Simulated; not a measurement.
Hf2Cu: several calculations on one system

Part 1: A change

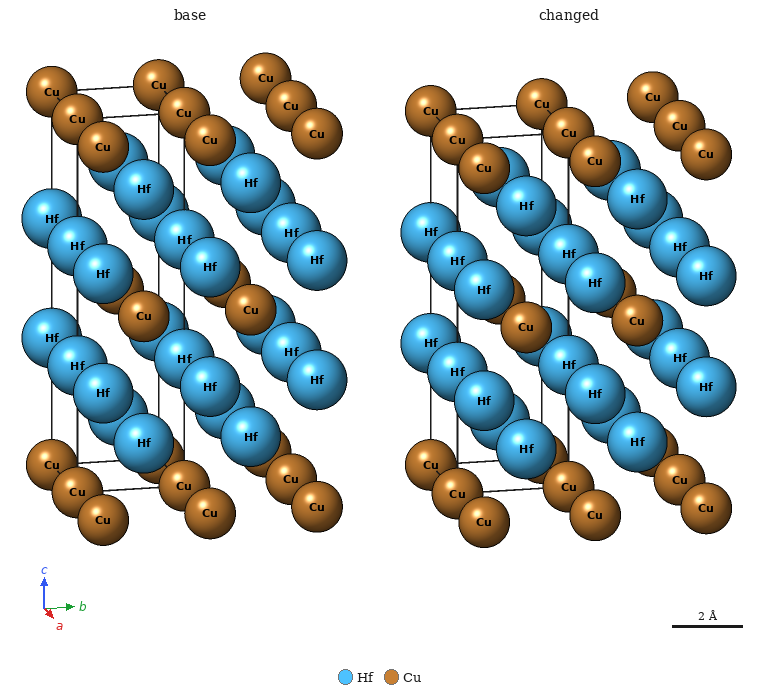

Left: a symmetric starting cell of Hf$_{2}$Cu. Right: the same structure after one change, at the same scale. The picture is a spheres-only view of the conventional cell (2 times the calculation's cell), repeated 2 × 2 × 1 with one cell outlined, seen slightly off an axis. Lengths and directions refer to the drawn axes.

These are results of an electronic-structure code, DFT PBE, scalar-relativistic, plane waves, PAW, not measurements. (plane-wave cutoff 420 eV; k-point mesh 18 × 18 × 18; occupations gaussian; smearing width 0.1 eV; no spin polarisation)

**What distinguishes the right structure from the left one?**

The cell is strained by −5.1 % along c and +3.8 % across it (volume +2.3 %) and the Hf atoms are displaced by 0.03 Å relative to the cell. No relaxation follows. The starting cell wasn't computed here and needn't be at equilibrium, so the pressure needn't be due to the change alone.

**How do the computed properties respond?**

Some distances before and after: Hf–Hf 3.170 → 3.292 Å, Cu–Cu 3.170 → 3.292 Å, Hf–Hf 3.006 → 3.050 Å, Cu–Hf 2.863 → 2.856 Å. The space group stays I4/mmm (No. 139). The pressure is −1.4 GPa (not all of it need come from the change, since the unchanged cell can be under pressure at this level too). The principal stresses (compression positive) are 2.8 GPa along c and −3.5 GPa across it. The largest forces, 0.098 eV/Å, act on 2 Hf atoms of the calculation's cell. The forces point along the displacements, not back (cosine 1.00).

Part 2: A change

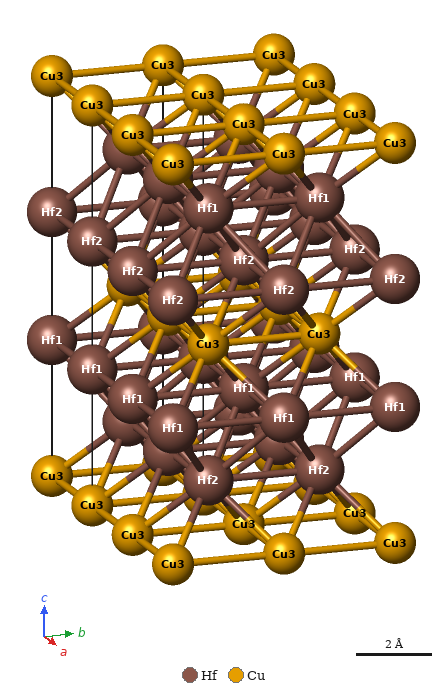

This is a symmetric starting cell of Hf2Cu. A ball-and-stick model of the conventional cell (2 times the calculation's cell), repeated 3 × 2 × 1 with one cell outlined, seen slightly off an axis. Lengths and directions refer to the drawn axes.

These are results of DFT PBE, scalar-relativistic, plane waves, PAW, not measurements. Set-up: plane-wave cutoff 420 eV; k-point mesh 18 × 18 × 18; occupations gaussian; smearing width 0.1 eV; no spin polarisation.

Now this is done to it. The cell is strained by −9.2 % along c and −0.2 % across it (volume −9.5 %) and the Hf atoms are displaced by 0.11 Å relative to the cell: Hf1 0.11 Å along −c. No relaxation follows. The starting cell wasn't computed here and needn't be at equilibrium, so the pressure needn't be due to the change alone.

Input
```yaml
crystal:
  lattice:
    - [-1.581675585, 1.581675585, 5.054852199]
    - [1.581675585, -1.581675585, 5.054852199]
    - [1.581675585, 1.581675585, -5.054852199]
  atoms:
    - { symbol: Hf, position: [0.3289992646, 0.3289992646, 0.0] }
    - { symbol: Hf, position: [0.6710007354, 0.6710007354, 0.0] }
    - { symbol: Cu, position: [0.0, 0.0, 0.0] }
basis:
  ecutwfc: 420
kpoints:
  mp_grid: { grid: [18, 18, 18] }
hamiltonian:
  xc: pbe
scf:
  occupations: { method: gaussian, width: 0.1 }
output:
  forces: true
  stress: true
  eigenvalues: true
  populations: true
```

### What is the effect?

The pressure is 21.2 GPa (not all of it need come from the change, since the unchanged cell can be under pressure at this level too). The principal stresses (compression positive) are 23.0 GPa along c and 20.3 GPa across it. The largest forces, 4 eV/Å, act on Hf1 and Hf2; on Hf1 it points along +c. The forces point straight back along the displacements (cosine −1.00). Among the bonded contacts that change: Hf–Hf 3.006 → 2.749 Å, Cu–Hf 2.863 → 2.827 Å, Hf–Hf 3.170 → 3.163 Å, Cu–Cu 3.170 → 3.163 Å. The space group stays I4/mmm (No. 139).

The changed structure in the same view:

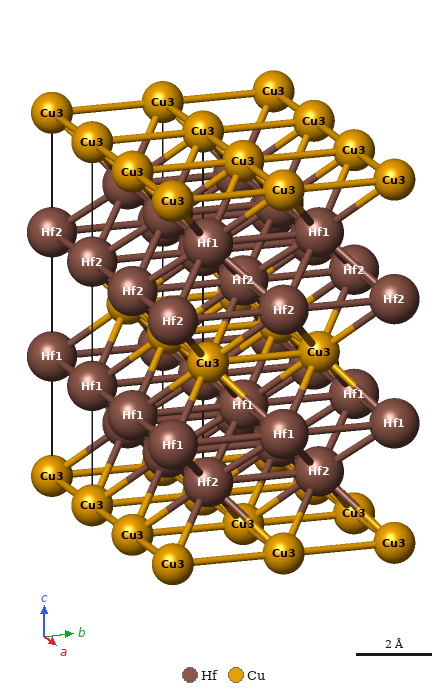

Part 3: Distortion

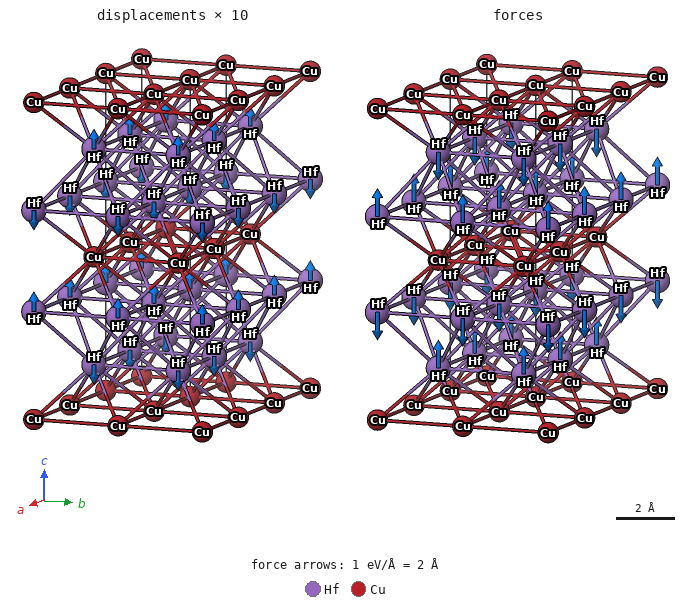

Left: a symmetric starting cell of Hf₂Cu, with blue arrows for the displacements applied to it (without the part that the change of the cell carries along). Right: the displaced structure with the computed forces. Besides, the cell is strained by −1.7 % along c and +1.3 % across it (volume +0.7 %). The picture is a ball-and-stick view of the conventional cell (2 times the calculation's cell), repeated 3 × 2 × 1 with one cell outlined, seen slightly off an axis. Lengths and directions refer to the drawn axes.

Level of theory: DFT PBE, scalar-relativistic, plane waves, PAW. Settings: plane-wave cutoff 420 eV; k-point mesh 18 × 18 × 18; occupations gaussian; smearing width 0.1 eV; no spin polarisation.

Question: Describe the distortion and the response.

Answer: The Hf atoms are displaced by 0.07 Å relative to the cell. No relaxation follows. The starting cell wasn't computed here and needn't be at equilibrium, so the pressure needn't be due to the change alone. The pressure is 0.2 GPa (not all of it need come from the change, since the unchanged cell can be under pressure at this level too). The principal stresses (compression positive) are 1.6 GPa along c and −0.5 GPa across it. The largest forces, 0.5 eV/Å, act on 2 Hf atoms of the calculation's cell. The forces point straight back along the displacements (cosine −1.00). Near-neighbour distances before and after: Hf–Hf 3.006 → 3.101 Å, Cu–Hf 2.863 → 2.822 Å, Hf–Hf 3.170 → 3.209 Å, Cu–Cu 3.170 → 3.209 Å. The space group stays I4/mmm (No. 139).

Cost: 3 timed runs behind this (PBE single point; inputs of 3 atoms) took 48 to 56 s of wall time each, on one thread (processor not recorded). The program was a development build.
